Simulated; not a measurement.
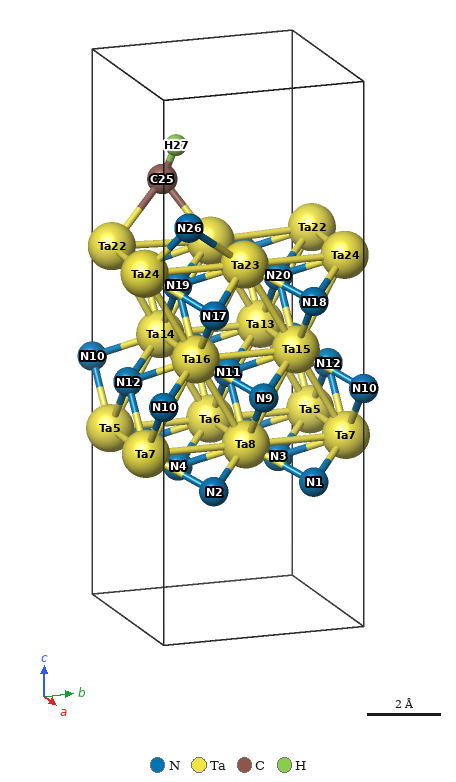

Figure 1. The structure as given in the input (ball-and-stick view of the cell of the calculation, with the vacuum cut short, seen slightly off an axis; atoms are numbered from 1 in the order of the input). An atom can appear more than once, as a periodic image.

Single-point calculation of Ta12HCN13 (part 1 of 2)

The run: single-point calculation of Ta12HCN13 (slab, 27 atoms in the cell). Method and program: DFT PBE+D3(BJ), scalar-relativistic, plane waves, PAW, no spin polarisation.

The structure derives from an entry of the Crystallography Open Database. It belongs to a series of runs on one base structure; here: the whole at its places in the relaxed adsorbed structure. Figures and captions count atoms from 1; the log counts them from 0 in places.

## The program's output
```
Engine: dft, x86_64-unknown-linux-gnu
Pseudopotentials: kind: paw
Pseudopotential: N, paw, valence charge 5, recommended cutoff 420 eV (normal), N.paw
Pseudopotential: Ta, paw, valence charge 13, recommended cutoff 420 eV (normal), Ta.paw
Pseudopotential: C, paw, valence charge 4, recommended cutoff 420 eV (normal), C.paw
Pseudopotential: H, paw, valence charge 1, recommended cutoff 420 eV (normal), H.paw
Functional definition: PBE
  parameter kappa = 0.804
  parameter beta = 0.06672455060314922
  exchange = pbe_x(kappa = kappa, mu = beta*pi^2/3)
  correlation = pbe_c(beta = beta)
Crystal: 27 atoms, lattice volume = 881.889 Å³
Basis set: ecut = 420 eV, 17251 PW (Γ), exchange–correlation on 80×80×360 points (8 copies of the dense FFT grid, shifted against one another)
Bands: 140, of which v1, the nominal top of the filled ones, is band 113 counted from 1 (112 counted from 0)
Symmetry: 1 space group operations
Space group: P1 (ITA 1), of the structure as read, at distance tolerance 9.6e-5 Å
k-points: 5 of 9 (time reversal used)
Non-local potential: N, projectors of the file, l = 0: 2, l = 1: 2, l = 2: 1
Non-local potential: Ta, projectors of the file, l = 0: 3, l = 1: 2, l = 2: 2, l = 3: 1
Non-local potential: C, projectors of the file, l = 0: 2, l = 1: 2, l = 2: 1
Non-local potential: H, projectors of the file, l = 0: 2, l = 1: 1
PAW form: soft (Blöchl's): semilocal exchange-correlation on the pseudo side does not see the compensation charge
PAW one-centre angular grid: N, 110 points (default); XC on 64 Gauss nodes
PAW one-centre angular grid: Ta, 590 points (default); XC on 64 Gauss nodes
PAW one-centre angular grid: C, 110 points (default); XC on 64 Gauss nodes
PAW one-centre angular grid: H, 110 points (default); XC on 64 Gauss nodes
Initial density: superposition of atomic densities (neutral atoms: chi_scale 0, normalization atom), corrected by the library's trained network
Initial wavefunctions: pseudopotential atomic-orbital guess
Functional: x = pbe(κ = 0.804, μ = 0.2195149727645171), c = pbe(β = 0.06672455060314922)
SCF iter   1: F=—  HF=-124472.500871 eV  |F-HF|=—  |Δ(HF+E_count)|=         —  Δρ=9.88e-3  dr2=1.89e1  ethr=1.77e-3  p=0.047 e·Å  D=9.63e-3 V/Å  ΔV_dip=-0.25 eV  dr2_dipole=6.81e0  V_vac-E_F(+/−)=5.08/5.33 eV  ⟨swp⟩=8.4  Hψ=3652  notcnv=0  defer=12
efield: sawtooth ramp at fractional position 0.9495 (placed from the atoms, in the widest stretch of the axis that holds none; the zero of the levels goes with the place), width 0.0400; the density the first Hamiltonian is built on has a dipole p = 0.047 e·Å; the dipole correction subtracts the counter field D = 9.63e-3 V/Å, which shifts the + side's vacuum level by -0.25 eV against the − side's; the planar-averaged density in the ramp window peaks in size at 1.3e-5 e/Å³
preconditioner: auto → LDOS  [metal: Δε(μ)=0.095 eV  Ē_g=9.138 eV  σ=0.100 eV  W_gap=0.44  n_scr=136 (ndim 8)  ℏωp=14.3 eV  f_vac=0.619  D(μ)=7.25/eV (n_scr^D=30)  β→1.0]
SCF iter   2: F=—  HF=-124473.561563 eV  |F-HF|=—  |Δ(HF+E_count)|=    1.06e0  Δρ=2.62e-2  dr2=7.74e1  ethr=1.77e-3  p=0.508 e·Å  D=1.04e-1 V/Å  ΔV_dip=-2.72 eV  dr2_dipole=2.55e1  V_vac-E_F(+/−)=4.32/7.05 eV  ⟨swp⟩=3.4  Hψ=1071  notcnv=0  defer=102  recentre
SCF iter   3: F=—  HF=-124471.847125 eV  |F-HF|=—  |Δ(HF+E_count)|=    1.71e0  Δρ=6.75e-3  dr2=7.36e0  ethr=1.77e-3  p=0.197 e·Å  D=4.04e-2 V/Å  ΔV_dip=-1.05 eV  dr2_dipole=2.39e0  V_vac-E_F(+/−)=4.76/5.81 eV  ⟨swp⟩=2.4  Hψ=1015  notcnv=0  defer=55
SCF iter   4: F=—  HF=-124471.616257 eV  |F-HF|=—  |Δ(HF+E_count)|=   2.31e-1  Δρ=5.41e-3  dr2=1.01e0  ethr=1.77e-3  p=0.266 e·Å  D=5.45e-2 V/Å  ΔV_dip=-1.42 eV  dr2_dipole=2.33e-1  V_vac-E_F(+/−)=4.67/6.10 eV  ⟨swp⟩=1.0  Hψ=805  notcnv=0  defer=99
SCF iter   5: F=—  HF=-124471.542222 eV  |F-HF|=—  |Δ(HF+E_count)|=   7.40e-2  Δρ=2.66e-3  dr2=4.99e-1  ethr=4.48e-4  p=0.284 e·Å  D=5.83e-2 V/Å  ΔV_dip=-1.52 eV  dr2_dipole=1.61e-1  V_vac-E_F(+/−)=4.71/6.24 eV  ⟨swp⟩=2.0  Hψ=710  notcnv=0  defer=101
SCF iter   6: F=—  HF=-124471.521823 eV  |F-HF|=—  |Δ(HF+E_count)|=   2.04e-2  Δρ=9.99e-4  dr2=8.77e-2  ethr=2.21e-4  p=0.329 e·Å  D=6.74e-2 V/Å  ΔV_dip=-1.76 eV  dr2_dipole=2.80e-2  V_vac-E_F(+/−)=4.71/6.47 eV  ⟨swp⟩=1.6  Hψ=790  notcnv=0  defer=99
SCF iter   7: F=—  HF=-124471.519960 eV  |F-HF|=—  |Δ(HF+E_count)|=   1.86e-3  Δρ=2.75e-4  dr2=4.59e-3  ethr=3.88e-5  p=0.322 e·Å  D=6.61e-2 V/Å  ΔV_dip=-1.73 eV  dr2_dipole=1.23e-3  V_vac-E_F(+/−)=4.72/6.45 eV  ⟨swp⟩=1.4  Hψ=685  notcnv=0  defer=99
SCF iter   8: F=—  HF=-124471.520221 eV  |F-HF|=—  |Δ(HF+E_count)|=   2.61e-4  Δρ=1.75e-4  dr2=5.71e-4  ethr=2.03e-6  p=0.320 e·Å  D=6.57e-2 V/Å  ΔV_dip=-1.72 eV  dr2_dipole=5.51e-5  V_vac-E_F(+/−)=4.72/6.44 eV  ⟨swp⟩=3.0  Hψ=801  notcnv=0  defer=99
SCF iter   9: F=—  HF=-124471.520208 eV  |F-HF|=—  |Δ(HF+E_count)|=   1.24e-5  Δρ=8.58e-5  dr2=3.08e-4  ethr=2.53e-7  p=0.319 e·Å  D=6.55e-2 V/Å  ΔV_dip=-1.71 eV  dr2_dipole=7.97e-5  V_vac-E_F(+/−)=4.72/6.44 eV  ⟨swp⟩=2.2  Hψ=891  notcnv=0  defer=99
SCF iter  10: F=—  HF=-124471.520204 eV  |F-HF|=—  |Δ(HF+E_count)|=   4.34e-6  Δρ=3.88e-5  dr2=2.46e-5  ethr=1.36e-7  p=0.318 e·Å  D=6.53e-2 V/Å  ΔV_dip=-1.71 eV  dr2_dipole=1.51e-6  V_vac-E_F(+/−)=4.73/6.43 eV  ⟨swp⟩=2.2  Hψ=864  notcnv=0  defer=99
SCF iter  11: F=—  HF=-124471.519843 eV  |F-HF|=—  |Δ(HF+E_count)|=   3.61e-4  Δρ=1.67e-5  dr2=4.82e-6  ethr=1.09e-8  p=0.318 e·Å  D=6.53e-2 V/Å  ΔV_dip=-1.71 eV  dr2_dipole=7.47e-7  V_vac-E_F(+/−)=4.73/6.43 eV  ⟨swp⟩=3.0  Hψ=1104  notcnv=0  defer=99
SCF iter  12: F=—  HF=-124471.519844 eV  |F-HF|=—  |Δ(HF+E_count)|=   9.86e-7  Δρ=6.46e-6  dr2=4.93e-7  ethr=2.13e-9  p=0.318 e·Å  D=6.53e-2 V/Å  ΔV_dip=-1.71 eV  dr2_dipole=2.82e-9  V_vac-E_F(+/−)=4.73/6.43 eV  ⟨swp⟩=2.6  Hψ=1003  notcnv=0  defer=99
SCF iter  13: F=—  HF=-124471.519845 eV  |F-HF|=—  |Δ(HF+E_count)|=   6.99e-7  Δρ=3.70e-6  dr2=2.13e-7  ethr=2.18e-10  p=0.318 e·Å  D=6.53e-2 V/Å  ΔV_dip=-1.71 eV  dr2_dipole=9.77e-9  V_vac-E_F(+/−)=4.73/6.43 eV  ⟨swp⟩=2.6  Hψ=1072  notcnv=0  defer=99
SCF iter  14: F=-124471.519845 eV  HF=-124471.519845 eV  |F-HF|=1.36e-7  |Δ(HF+E_count)|=   1.10e-7  Δρ=1.47e-6  dr2=2.29e-8  ethr=4.42e-11  p=0.318 e·Å  D=6.53e-2 V/Å  ΔV_dip=-1.71 eV  dr2_dipole=1.10e-11  V_vac-E_F(+/−)=4.73/6.43 eV  ⟨swp⟩=23.6  Hψ=4449  notcnv=0
SCF 1 converged in 14 iterations: F = -124471.519845 eV  dr2 = 2.29e-8
  greatest PAW one-centre occupation: 0.999 electrons in one spin orbital (limit 2), on the Ta atom at site 20 (counted from 0), in its partial waves of l = 0
```

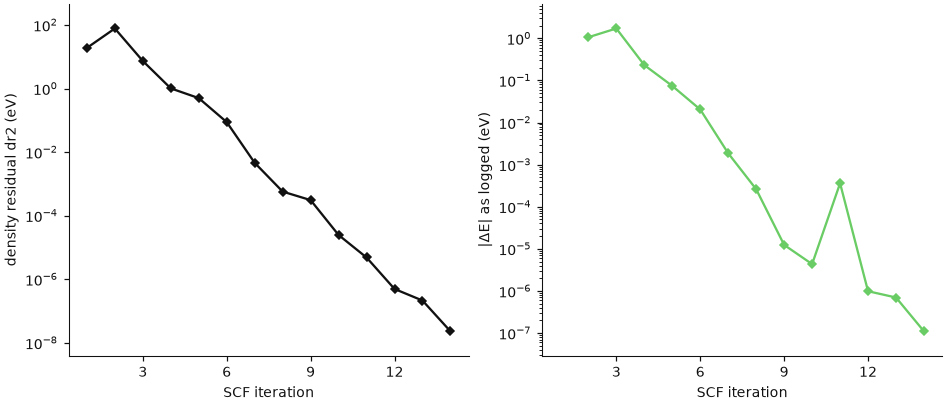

Figure 2. Convergence of the self-consistent field: density residual dr2 and size of the energy change against the SCF iteration. The residual comes down, with one marked jump up, by a factor of about 4, at step 2.

```
SCF converged after 14 iterations
Free energy (F): -124471.519845 eV
Harris-Foulkes:  -124471.519845 eV  (|F-HF|=1.36e-7)
Internal energy: -124471.481818 eV  (E = F + TS)
E sigma→0 (E₀):  -124471.500832 eV
Entropy (-TS):   -0.038027 eV (-1.408 meV/atom)
Fermi energy:    2.223023 eV
Dipole field:    D = 0.065282 V/Å  (p = 0.318160 e·Å, saw-weighted, corrected)
Work function:   Φ+ = 4.7261 eV   Φ− = 6.4321 eV
Levels:          The Fermi level and band energies are counted from a zero that moves with the ramp; work functions are not
--- Per-component energies (eV) ---
  E_band       = -4446.571769
  E_kinetic    = 6182.268286
  E_local      = -295877.134540  (includes V_loc(G=0)·N_el)
  E_nonlocal   = 790.169831
  E_hartree    = 144783.959073
  E_xc         = -3459.174161
  E_vxc        = -3512.182705  (∫ρ·V_xc dr)
  E_paw        = -102511.797890  (= ΣΔE_a)
  E_vpaw       = -1610.966488  (= ΣTr[D̂ρ^β])
  E_aug_tail   = 0.001270  (compensation charges beyond the density's cutoff)
  E_efield     = 0.010385  (sawtooth field / dipole correction)
  E_vefield    = 13.346617  (∫n·V_field dr)
  E_ewald      = 125628.336301
  E_disp       = -8.120372  (pairwise vdW)
  E_smearing   = -0.038027  (= −TS)
  E_closure    = -0.000000  (closes the sum)
  Σ components = -124471.519845   (vs F -124471.519845, Δ=0.00e0)
--- Forces (eV/Å), atoms counted from 1 ---
  atom   1  N     -0.00567647    -0.01274393     2.92476672
  atom   2  N     -0.00485826     0.00282588     2.86248663
  atom   3  N      0.00501732    -0.00825375     2.90305699
  atom   4  N      0.00616707    -0.01378153     2.87279079
  atom   5  Ta    -0.01263311     0.11559767    -3.26838658
  atom   6  Ta    -0.01300437    -0.08525155    -3.29183732
  atom   7  Ta     0.00149577     0.06379962    -3.27454055
  atom   8  Ta     0.02084382    -0.05649879    -3.20847484
  atom   9  N      0.06840403     0.03760777     0.30729664
  atom  10  N     -0.01947917    -0.00857543     0.31203045
  atom  11  N     -0.07817876     0.02599579     0.43598808
  atom  12  N      0.03328548    -0.05669877     0.42624862
  atom  13  Ta    -0.00328077    -0.01405011    -0.01125874
  atom  14  Ta    -0.00572242     0.00673956     0.02071428
  atom  15  Ta     0.01032227    -0.00870549    -0.01543133
  atom  16  Ta     0.00871366    -0.00013117     0.01251579
  atom  17  N     -0.00404346    -0.00225250     0.00453517
  atom  18  N      0.00378990     0.00247484    -0.00719649
  atom  19  N     -0.00017604     0.01323308    -0.00073065
  atom  20  N     -0.01008501    -0.00153414    -0.00444305
  atom  21  Ta     0.01598364    -0.00297043    -0.00275989
  atom  22  Ta     0.00197726     0.00185437    -0.00368469
  atom  23  Ta    -0.01723022     0.00599502     0.00389364
  atom  24  Ta    -0.00563919    -0.00170377    -0.00186513
  atom  25  C     -0.01215901    -0.00617389    -0.02491709
  atom  26  N      0.00198265    -0.01004409    -0.00621647
  atom  27  H      0.01416865     0.01322761     0.03542161
  max |Σ_I F_I| component: 1.81e-5 eV/Å
--- Band table (eV; the first three rows and the last of 5) ---
  k-point 0: bands = ["-66.4143", "-66.4055", "-66.1313", "-65.9536", "-65.9015", "-65.8562", "-65.8364", "-65.7882", "-65.7675", "-65.7330", "-65.7187", "-65.6851", "-33.3960", "-33.3674", "-33.2291", "-33.2075", "-33.0597", "-33.0348", "-33.0288", "-32.9185", "-32.8985", "-32.8625", "-32.7091", "-32.6962", "-32.6910", "-32.6354", "-32.5959", "-32.5724", "-32.5597", "-32.5007", "-32.4741", "-32.4475", "-32.4416", "-32.3579", "-32.3468", "-32.2978", "-32.2601", "-32.2029", "-32.1984", "-32.1834", "-32.1454", "-32.1129", "-32.1009", "-32.0597", "-31.8778", "-31.8352", "-31.8120", "-31.7513", "-15.6584", "-14.6903", "-13.7622", "-13.3447", "-13.2887", "-13.0968", "-13.0810", "-12.8395", "-12.7648", "-11.7691", "-10.9601", "-10.4272", "-10.3660", "-8.0987", "-6.3016", "-5.6579", "-5.4430", "-5.2889", "-5.1841", "-4.8275", "-4.6689", "-4.5090", "-4.4237", "-3.9778", "-3.9047", "-3.8302", "-3.3668", "-3.3099", "-3.1538", "-3.0446", "-2.8540", "-2.7861", "-2.6297", "-2.5444", "-2.4593", "-2.2751", "-2.1595", "-1.9206", "-1.8167", "-1.7256", "-1.6755", "-1.4328", "-1.2550", "-1.1787", "-1.1370", "-1.1096", "-0.9780", "-0.9440", "-0.4241", "-0.4191", "-0.3505", "-0.1895", "0.2097", "0.6235", "0.7011", "0.8237", "1.0436", "1.1571", "1.2704", "1.4696", "1.5866", "1.6241", "1.8919", "2.1262", "2.2358", "2.5656", "3.1452", "3.4164", "3.6947", "3.9137", "4.2894", "4.6702", "4.7394", "4.9773", "5.0547", "5.1900", "5.2704", "5.4552", "5.4707", "5.5285", "5.5611", "5.6377", "5.8949", "5.9946", "6.0230", "6.0437", "6.0875", "6.1306", "6.3066", "6.4859", "6.4991", "6.5686"]
```

Time and hardware: the PBE+D3(BJ) single point behind this (27 atoms in its input) took 12 s of wall time on 4 threads of Intel Xeon 6975P-C (Granite Rapids), with a peak memory of 2.4 GiB. Command: `dft run input.yaml --threads 4 --pin off --max-ram 10240MiB --backend cpu --events-out ev --progress --plain --runs-dir out`. The host was shared, and the program was a development build.
